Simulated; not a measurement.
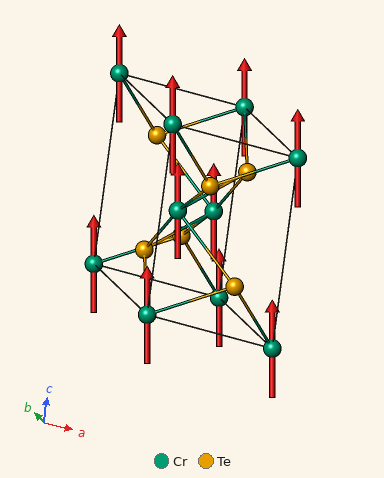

Structure drawing (ball-and-stick), viewed slightly off an axis. The edges of the cell (the run's own, in a reduced setting) are marked. Arrows are the site magnetic moments above 0.25 μB (those induced on non-metal atoms are left out); longer means larger, and red and blue are up and down (without spin-orbit coupling the axis itself is arbitrary).

This is the state reached for Cr$_{3}$Te$_{4}$. Calculation details: unnamed code, DFT PBE, scalar-relativistic, plane waves, PAW; wavefunction cutoff 420 eV, k-points about 0.17 Å⁻¹ apart, Gaussian smearing of 0.1 eV, collinear spins.

### What is the magnetic arrangement?

Ferromagnetic (within this cell). Site moments: 3 Cr +3.2 to +3.4 μB. The net spin moment of the whole cell is 10.0 μB.

The structure comes from a structure listed in the Materials Project. A relaxation with DFT PBE, scalar-relativistic, plane waves, PAW gave the geometry drawn.

Timing: the PBE cell relaxation behind this (7 atoms in its input) took 6.9 min of wall time on 4 threads of Intel Xeon Platinum 8375C (Ice Lake), with a peak memory of 2.9 GiB. The host was shared with other jobs. The program was a development build.
